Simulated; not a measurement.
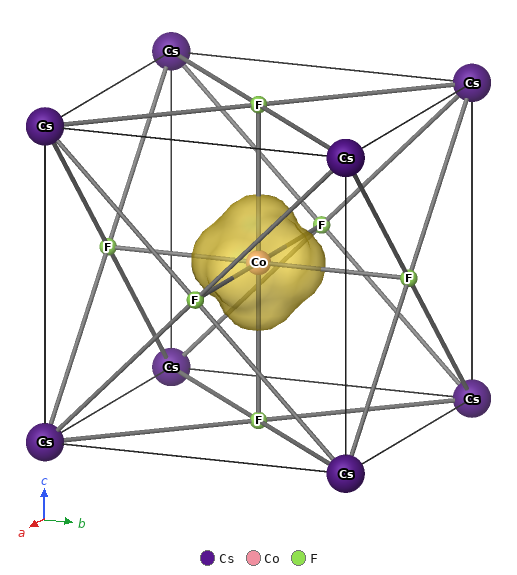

Figure. CsCoF$_{3}$. Isosurfaces of the magnetisation density (up minus down) at +0.2 (yellow) and −0.2 e/Å³ (cyan), seen slightly off an axis. Sticks mark near contacts.

Space group Pm-3m; Hubbard U of 3.32 eV on Co d only; spin-polarised.

Method: DFT r2SCAN+U, scalar-relativistic, plane waves, PAW.

```yaml
crystal:
  lattice:
    - [4.21434, 0.00000, 0.00000]
    - [0.00000, 4.21434, 0.00000]
    - [0.00000, 0.00000, 4.21434]
  atoms:
    - { symbol: Cs, position: [0.00000, 0.00000, 0.00000] }
    - { symbol: Co, position: [0.50000, 0.50000, 0.50000] }
    - { symbol: F, position: [0.00000, 0.50000, 0.50000] }
    - { symbol: F, position: [0.50000, 0.00000, 0.50000] }
    - { symbol: F, position: [0.50000, 0.50000, 0.00000] }
```

Describe the spin distribution.

The largest spin moments sit on Co: +2.7 μB in one cell of 5 atoms, with smaller moments on other sites: F (up to +0.07 μB): parallel main moments, as the calculation's own cell holds one site of this kind. The cell of the calculation (5 atoms) carries 3.0 μB of net spin moment. Only one sign reaches the isovalue.

The r2SCAN+U cell relaxation behind this (5 atoms in its input) took 2.4 min (wall time) on one thread of Arm Neoverse V1, with a peak memory of 0.71 GiB. Launch command: `dft run input.yaml --threads 1 --pin off --max-ram 2560MiB --backend cpu --events-out ev --progress --plain --runs-dir out`. The host was shared, so the time is rough. The program was a development build.
